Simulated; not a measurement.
**SnPbS2: a trial structure relaxed**

Where does SnPbS2 go from the start given, structure listed in a database for this formula (Pmc2_1, No. 26)?

Program: an electronic-structure code. Level of theory: DFT PBE, scalar-relativistic, plane waves, PAW. These are calculated values, not measurements.

### 1 The starting structure

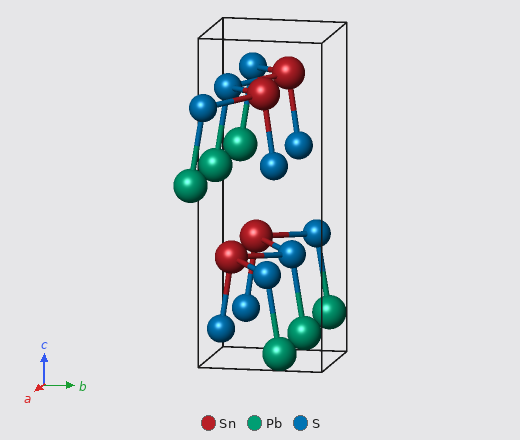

Start, viewed slightly off an axis; tin red, lead teal, sulfur blue. 2×1×1 cells are drawn. Atoms on the faces are drawn again on the opposite ones.

Coordinates:

```xyz
8
Lattice="4.0999 0.0000 0.0000 0.0000 4.4254 0.0000 0.0000 0.0000 11.7017" Properties=species:S:1:pos:R:3 pbc="T T T"
Sn    2.0500    1.6380    4.3644
Sn    2.0500    2.7874   10.2152
Pb    0.0000    0.6193    7.2260
Pb    0.0000    3.8061    1.3752
S     0.0000    1.0709   10.0101
S     0.0000    3.3545    4.1592
S     2.0500    1.2671    1.8030
S     2.0500    3.1582    7.6539
```

### 2 Probe: one point at the start

input.yaml reads:

```yaml
crystal:
  lattice:
    - [4.099936, 0.0, 0.0]
    - [0.0, 4.425351, 0.0]
    - [0.0, 0.0, 11.701743]
  atoms:
    - { symbol: Sn, position: [0.5, 0.37014, 0.372967] }
    - { symbol: Sn, position: [0.5, 0.62986, 0.872967] }
    - { symbol: Pb, position: [0.0, 0.139941, 0.617517] }
    - { symbol: Pb, position: [0.0, 0.860059, 0.117517] }
    - { symbol: S, position: [0.0, 0.241988, 0.855436] }
    - { symbol: S, position: [0.0, 0.758012, 0.355436] }
    - { symbol: S, position: [0.5, 0.286335, 0.154081] }
    - { symbol: S, position: [0.5, 0.713665, 0.654081] }
basis:
  ecutwfc: 420
kpoints:
  mp_grid: { grid: [4, 4, 2] }
hamiltonian:
  xc: pbe
scf:
  occupations: { method: gaussian, width: 0.1 }
  lower_state_search: "off"
output:
  forces: true
  stress: true
  eigenvalues: true
```

Launch:

```sh
> dft run input.yaml --threads 1 --pin off --max-ram 2560MiB --backend cpu --events-out ev --progress --plain --runs-dir out
```

Output, shortened:

```text
[...]
SCF converged after 7 iterations
Free energy (F): -39473.428550 eV
[...]
E sigma→0 (E₀):  -39473.428550 eV
Fermi energy:    7.963762 eV
[...]
--- Forces (eV/Å), atoms counted from 1 ---
  atom   1  Sn     0.00000000     0.02615460    -0.04702241
  atom   2  Sn     0.00000000    -0.02615460    -0.04702241
  atom   3  Pb     0.00000000    -0.02408719     0.07882376
  atom   4  Pb     0.00000000     0.02408719     0.07882376
  atom   5  S      0.00000000    -0.02675099    -0.00341323
  atom   6  S      0.00000000     0.02675099    -0.00341323
  atom   7  S      0.00000000     0.02534153    -0.02835199
  atom   8  S      0.00000000    -0.02534153    -0.02835199
[...]
--- Stress (GPa, compression-positive) ---
        0.173068       0.000000       0.000000
        0.000000      -0.449529       0.000000
        0.000000       0.000000      -0.035379
  P = ⅓ Tr σ = -0.1039 GPa (-1.039 kbar)
--- Band table (eV; the first three rows and the last of 18) ---
[...]
```

Wall time 17 s (1 thread of Arm Neoverse V1, shared host); peak memory 0.45 GiB.

Read-out: pressure -0.1 GPa, largest force 0.08 eV/Å, gap on this mesh 1.06 eV. The gap decides the next run's mesh: 8×6×4 points and a smearing of 0.02 eV.

(Part 1 of 2 ends here.)
